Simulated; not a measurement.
## CdCu2GeSe4: single-point calculation (part 1 of 2)

System: CdCu2GeSe4 (I-42m, 8 atoms in the cell).
Method: DFT PBEsol, scalar-relativistic, plane waves, PAW, spin-polarised.

The structure derives from an entry of the Crystallography Open Database. Figures and captions count atoms from 1; the log counts them from 0 in places.

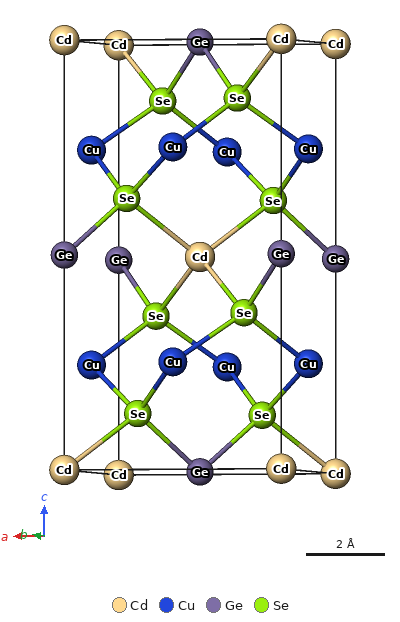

*The structure as given in the input (ball-and-stick view of the cell 2 times as large as that of the calculation, set on its symmetry axes, seen at an oblique angle). An atom can appear more than once, as a periodic image.*

### The input
```yaml
crystal:
  lattice:
    - [-2.8741, 2.8741, 5.52665]
    - [2.8741, -2.8741, 5.52665]
    - [2.8741, 2.8741, -5.52665]
  atoms:
    - { symbol: Cd, position: [0.0, 0.0, 0.0] }
    - { symbol: Cu, position: [0.25, 0.75, 0.5], spin: 1.0 }
    - { symbol: Cu, position: [0.75, 0.25, 0.5], spin: 1.0 }
    - { symbol: Ge, position: [0.5, 0.5, 0.0] }
    - { symbol: Se, position: [0.4042, 0.4042, 0.541] }
    - { symbol: Se, position: [0.5958, 0.1368, 0.0] }
    - { symbol: Se, position: [0.8632, 0.8632, 0.459] }
    - { symbol: Se, position: [0.1368, 0.5958, 0.0] }
basis:
  ecutwfc: 420
kpoints:
  mp_grid: { grid: [4, 4, 4] }
hamiltonian:
  xc: pbesol
scf:
  occupations: { method: gaussian, width: 0.1 }
  lower_state_search: "off"
output:
  forces: true
  stress: true
  eigenvalues: true
  populations: true
magnetization:
  spin_polarized: true
```

Launch command:
```bash
dft run input.yaml --threads 2 --pin off --max-ram 5120MiB --backend cpu --events-out ev --progress --plain --runs-dir out
```

### What the program printed
```
Engine: dft, x86_64-unknown-linux-gnu
Pseudopotentials: kind: paw
Pseudopotential: Cd, paw, valence charge 20, recommended cutoff 420 eV (normal), Cd.paw
Pseudopotential: Cu, paw, valence charge 19, recommended cutoff 420 eV (normal), Cu.paw
Pseudopotential: Ge, paw, valence charge 14, recommended cutoff 420 eV (normal), Ge.paw
Pseudopotential: Se, paw, valence charge 16, recommended cutoff 420 eV (normal), Se.paw
Functional definition: PBEsol
  exchange = pbesol_x
  correlation = pbesol_c
Crystal: 8 atoms, lattice volume = 182.610 Å³
Basis set: ecut = 420 eV, 3635 PW (Γ), exchange–correlation on 96×96×96 points (8 copies of the dense FFT grid, shifted against one another)
Bands: 83, of which v1, the nominal top of the filled ones, is band 68 counted from 1 (67 counted from 0)
Symmetry: 8 space group operations
Space group: I-42m (ITA 121), of the structure as read, at distance tolerance 5.7e-5 Å
Magnetic group: BNS 121.327 (UNI 987), of the structure as read, at distance tolerance 5.7e-5 Å
k-points: 13 of 64 (time reversal used)
Non-local potential: Cd, projectors of the file, l = 0: 3, l = 1: 2, l = 2: 2, l = 3: 1
Non-local potential: Cu, projectors of the file, l = 0: 3, l = 1: 2, l = 2: 3, l = 3: 1
Non-local potential: Ge, projectors of the file, l = 0: 2, l = 1: 2, l = 2: 3, l = 3: 1
Non-local potential: Se, projectors of the file, l = 0: 2, l = 1: 2, l = 2: 3, l = 3: 1
PAW form: soft (Blöchl's): semilocal exchange-correlation on the pseudo side does not see the compensation charge
PAW frozen core: Cd, regenerated for the run's functional, and the local potential with it (the file was generated under x = pbe(κ = 0.804, μ = 0.2195149727645171), c = pbe(β = 0.06672455060314922))
PAW frozen core: Cu, regenerated for the run's functional, and the local potential with it (the file was generated under x = pbe(κ = 0.804, μ = 0.2195149727645171), c = pbe(β = 0.06672455060314922))
PAW frozen core: Ge, regenerated for the run's functional, and the local potential with it (the file was generated under x = pbe(κ = 0.804, μ = 0.2195149727645171), c = pbe(β = 0.06672455060314922))
PAW frozen core: Se, regenerated for the run's functional, and the local potential with it (the file was generated under x = pbe(κ = 0.804, μ = 0.2195149727645171), c = pbe(β = 0.06672455060314922))
PAW one-centre angular grid: Cd, 590 points (default); XC on 64 Gauss nodes
PAW one-centre angular grid: Cu, 590 points (default); XC on 64 Gauss nodes
PAW one-centre angular grid: Ge, 590 points (default); XC on 64 Gauss nodes
PAW one-centre angular grid: Se, 590 points (default); XC on 64 Gauss nodes
Initial density: superposition of atomic densities (chi_scale 0.1, normalization cell, long waves kept (reshape's long-wave potential 0.03 eV rms))
Starting moments: Σ|m| = 2 μB on 2 of 8 sites
Initial wavefunctions: pseudopotential atomic-orbital guess
Functional: x = pbesol(κ = 0.804, μ = 0.12345679012345678), c = pbesol(β = 0.046)
SCF iter   1: F=—  HF=-47319.818092 eV  |F-HF|=—  |Δ(HF+E_count)|=         —  Δρ=1.18e-1 (↑1.18e-1 ↓1.06e-1)  dr2=7.79e1  dr2_m=8.18e-2  M=1.513 μB ∫|m|=1.887 μB  β_m=0.30  ethr=3.10e-3  ⟨swp⟩=5.6  Hψ=7520  notcnv=0  defer=21
preconditioner: auto → Kerker (q_TF=auto, 2.598 Å⁻¹)  [metal: Δε(μ)=0.018 eV  Ē_g=9.989 eV  σ=0.100 eV  W_gap=0.10  n_scr=60 (ndim 8)  ℏωp=21.6 eV  f_vac=0.093  D(μ)=5.34/eV (n_scr^D=36)]
spin=Collinear: Kerker preconditioning applied to the charge; magnetization (m = ρ↑ − ρ↓) channel mixes plain (no charge-response kernel on spin).
SCF iter   2: F=—  HF=-47317.973589 eV  |F-HF|=—  |Δ(HF+E_count)|=    1.84e0  Δρ=9.39e-2 (↑1.94e-2 ↓9.39e-2)  dr2=1.02e1  dr2_m=3.53e0  M=0.000 μB ∫|m|=0.245 μB  β_m=0.30  ethr=3.10e-3  ⟨swp⟩=3.2  Hψ=5133  notcnv=0  defer=201
preconditioner: auto → Resta (q_TF=auto, 2.598 Å⁻¹)  ε∞=4.0  [insulator: Δε(μ)=0.347 eV  Ē_g=13.462 eV  σ=0.100 eV  W_gap=0.99  n_scr=60 (ndim 8)  ℏωp=23.3 eV  f_vac=0.099  D(μ)=0.01/eV (n_scr^D=0)  ε∞_Penn≈4.0]
spin=Collinear: Resta preconditioning applied to the charge; magnetization (m = ρ↑ − ρ↓) channel mixes plain (no charge-response kernel on spin).
SCF iter   3: F=—  HF=-47314.496609 eV  |F-HF|=—  |Δ(HF+E_count)|=    3.48e0  Δρ=3.80e-2 (↑2.66e-2 ↓3.80e-2)  dr2=9.46e-1  dr2_m=1.56e0  M=0.031 μB ∫|m|=0.307 μB  β_m=0.30  ethr=3.10e-3  ⟨swp⟩=2.9  Hψ=4480  notcnv=0  defer=226
SCF iter   4: F=—  HF=-47314.418198 eV  |F-HF|=—  |Δ(HF+E_count)|=   7.84e-2  Δρ=3.34e-2 (↑3.34e-2 ↓1.14e-2)  dr2=8.19e-1  dr2_m=7.90e-1  M=0.035 μB ∫|m|=0.289 μB  β_m=0.30  ethr=6.96e-4  ⟨swp⟩=3.0  Hψ=4556  notcnv=0  defer=228
SCF iter   5: F=—  HF=-47314.344282 eV  |F-HF|=—  |Δ(HF+E_count)|=   7.39e-2  Δρ=2.33e-2 (↑1.15e-2 ↓2.33e-2)  dr2=1.84e-1  dr2_m=4.98e-1  M=0.028 μB ∫|m|=0.174 μB  β_m=0.30  ethr=6.02e-4  ⟨swp⟩=2.0  Hψ=3183  notcnv=0  defer=228
SCF iter   6: F=—  HF=-47314.370711 eV  |F-HF|=—  |Δ(HF+E_count)|=   2.64e-2  Δρ=1.42e-2 (↑1.13e-2 ↓1.42e-2)  dr2=2.09e-2  dr2_m=2.70e-1  M=0.025 μB ∫|m|=0.142 μB  β_m=0.30  ethr=1.36e-4  ⟨swp⟩=2.0  Hψ=3053  notcnv=0  defer=228
SCF iter   7: F=—  HF=-47314.382236 eV  |F-HF|=—  |Δ(HF+E_count)|=   1.15e-2  Δρ=1.13e-2 (↑7.70e-3 ↓1.13e-2)  dr2=2.47e-2  dr2_m=1.51e-1  M=0.020 μB ∫|m|=0.112 μB  β_m=0.30  ethr=1.54e-5  ⟨swp⟩=1.5  Hψ=2140  notcnv=0  defer=228
Mixer restart at iter 7: flushing history
spin-set hold released at iteration 7 (site moments contracting): the magnetisation degrees of freedom join the quasi-Newton model from the next iteration; the mixer history was flushed
SCF iter   8: F=—  HF=-47314.386945 eV  |F-HF|=—  |Δ(HF+E_count)|=   4.71e-3  Δρ=7.34e-3 (↑7.34e-3 ↓6.82e-3)  dr2=1.44e-3  dr2_m=8.37e-2  M=0.017 μB ∫|m|=0.091 μB  β_m=0.65  ethr=1.54e-5  ⟨swp⟩=2.0  Hψ=2360  notcnv=0  defer=228
SCF iter   9: F=—  HF=-47314.449207 eV  |F-HF|=—  |Δ(HF+E_count)|=   6.23e-2  Δρ=8.65e-3 (↑5.49e-3 ↓8.65e-3)  dr2=2.37e-1  dr2_m=4.25e-3  M=0.003 μB ∫|m|=0.027 μB  β_m=0.65  ethr=1.06e-6  ⟨swp⟩=3.5  Hψ=4518  notcnv=0  defer=228
SCF iter  10: F=—  HF=-47314.397093 eV  |F-HF|=—  |Δ(HF+E_count)|=   5.21e-2  Δρ=8.11e-4 (↑8.11e-4 ↓4.04e-4)  dr2=1.77e-3  dr2_m=7.67e-5  M=0.001 μB ∫|m|=0.011 μB  β_m=0.74  ethr=1.06e-6  ⟨swp⟩=3.0  Hψ=4851  notcnv=0  defer=228
SCF iter  11: F=—  HF=-47314.396913 eV  |F-HF|=—  |Δ(HF+E_count)|=   1.81e-4  Δρ=7.70e-5 (↑7.63e-5 ↓7.70e-5)  dr2=2.75e-5  dr2_m=1.38e-6  M=0.000 μB ∫|m|=0.003 μB  β_m=0.71  ethr=1.06e-6  ⟨swp⟩=2.0  Hψ=2565  notcnv=0  defer=228
SCF iter  12: F=—  HF=-47314.396913 eV  |F-HF|=—  |Δ(HF+E_count)|=   3.20e-7  Δρ=3.70e-5 (↑3.31e-5 ↓3.70e-5)  dr2=7.70e-6  dr2_m=3.68e-7  M=0.000 μB ∫|m|=0.002 μB  β_m=0.71  ethr=2.02e-8  ⟨swp⟩=2.0  Hψ=3245  notcnv=0  defer=228
SCF iter  13: F=—  HF=-47314.396915 eV  |F-HF|=—  |Δ(HF+E_count)|=   2.47e-6  Δρ=3.65e-5 (↑2.59e-5 ↓3.65e-5)  dr2=5.56e-6  dr2_m=1.41e-7  M=0.000 μB ∫|m|=0.001 μB  β_m=0.85  ethr=5.66e-9  ⟨swp⟩=2.0  Hψ=2733  notcnv=0  defer=228
SCF iter  14: F=—  HF=-47314.396916 eV  |F-HF|=—  |Δ(HF+E_count)|=   7.41e-7  Δρ=5.11e-6 (↑5.11e-6 ↓4.05e-6)  dr2=1.41e-7  dr2_m=2.23e-9  M=0.000 μB ∫|m|=0.000 μB  β_m=0.93  ethr=4.09e-9  ⟨swp⟩=2.0  Hψ=2478  notcnv=0  defer=228
iter 15 did not close the SCF: its close was put off for a magnetic moment that had not settled (scf_convergence_deferred on its scf_iter line)
SCF iter  15: F=-47314.396916 eV  HF=-47314.396916 eV  |F-HF|=6.05e-9  |Δ(HF+E_count)|=   9.84e-8  Δρ=1.21e-6 (↑9.62e-7 ↓1.21e-6)  dr2=9.48e-9  dr2_m=4.50e-10  M=-0.000 μB ∫|m|=0.000 μB  β_m=0.96  ethr=7.35e-11  ⟨swp⟩=10.3  Hψ=8749  notcnv=0
SCF iter  16: F=-47314.396916 eV  HF=-47314.396916 eV  |F-HF|=8.15e-10  |Δ(HF+E_count)|=   8.83e-9  Δρ=6.86e-7 (↑6.86e-7 ↓3.86e-7)  dr2=1.58e-9  dr2_m=8.13e-11  M=-0.000 μB ∫|m|=0.000 μB  ethr=6.97e-12  ⟨swp⟩=1.0  Hψ=5728  notcnv=0
WARN: the starting moments were not kept: the SCF closed with an absolute magnetisation of 1.0e-5 μB, where they sum to 2 μB in size (2 sites). That is at most 0.1 of that sum. Measured as dr2_m measures the in/out step, that magnetisation stands 1.6e-11 eV from none, at or under the dr2_threshold of 1.0e-7 eV: it is no larger than a step whose dr2_m would equal this threshold. The system may hold no moment; this SCF shows only that its start led to no more than that. To try another start: raise the starting moments (crystal.atoms[].spin, magnetization.per_species, magnetization.initial_magnetization, or on a non-collinear deck that types none of these the spinor_matrix: blocks that start its atoms; where the total moment is fixed, keep their sum and leave initial_magnetization as it is; typed ones take the place of any that the run laid by itself, positive ones on a crystal's lanthanoids without a Hubbard term where scf.initial_density.shell_occupations: [] is typed) or, if the notice of its spin-set hold's release reads "site moments contracting" or "site moments show no strong build", lengthen the hold (scf.mixing.spin_hold: { on: { confirm: 4 } }). Each may lead to a state that holds a moment. A second SCF, from the converged charge density, with the starting moments and any scf.initial_density.shell_occupations laid on it anew, would have followed, and was not run: the deck does not ask for one (magnetization.retry_lost_moments is false, the default). To let it run, set magnetization.retry_lost_moments: true and run the deck again, where that key's refused combinations let it; where memory then withholds it, that run's warning says so.
SCF 1 converged in 16 iterations: F = -47314.396916 eV  dr2 = 1.58e-9
  greatest PAW one-centre occupation: 1.000 electrons in one spin orbital (limit 2), on the Cd atom at site 0 (counted from 0), in its partial waves of l = 0
```

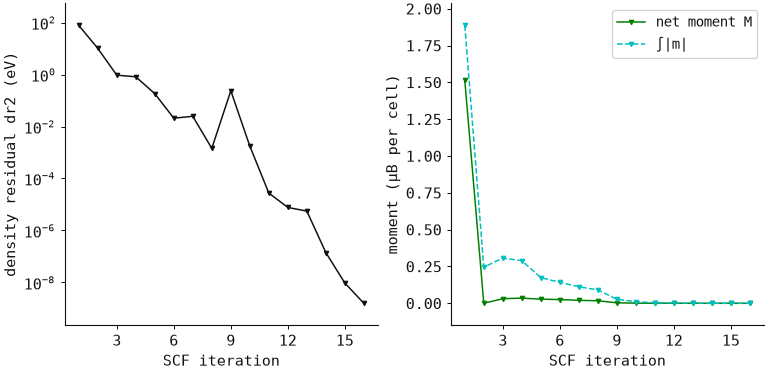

*Convergence of the self-consistent field: density residual dr2 and magnetic moment against the SCF iteration.*

The residual comes down, with one marked jump up, by a factor of about 150, at step 9. The net moment goes from 1.5 to 0.0 μB per cell, and ∫|m| falls to zero.

```
SCF converged after 16 iterations
Magnetization: -0.0000 μB (68.0000 up, 68.0000 down)
Absolute magnetization: 0.0000 μB (∫|ρ↑−ρ↓|, with the PAW one-centre terms)
Spin contamination: 0.0000 ħ² per cell (⟨S²⟩ above its minimum at these occupations)
Per-site moments (μB) at R_I (Å): [(8.411663506755961e-8, 1.0928778078106969), (-8.902595539078659e-7, 0.9943307306070636), (-8.90259554149318e-7, 0.9943307306070636), (3.3312064010059506e-7, 0.9817682313918638), (-5.138479058395238e-7, 0.981768231391864), (-5.138479057877199e-7, 0.981768231391864), (-5.138479056688604e-7, 0.9817682313918638), (-5.138479057814641e-7, 0.981768231391864)]
Free energy (F): -47314.396916 eV
Harris-Foulkes:  -47314.396916 eV  (|F-HF|=8.15e-10)
Internal energy: -47314.394435 eV  (E = F + TS)
E sigma→0 (E₀):  -47314.395676 eV
Entropy (-TS):   -0.002481 eV (-0.310 meV/atom)
Fermi energy:    8.936969 eV
```

Time and hardware: a run of the PBEsol single point behind this (8 atoms in its input) took 40 s (wall time) on 2 threads of Intel Xeon Platinum 8259CL (Skylake/Cascade Lake), with a peak memory of 0.77 GiB. The host was shared, so the time is rough. The program was a development build.
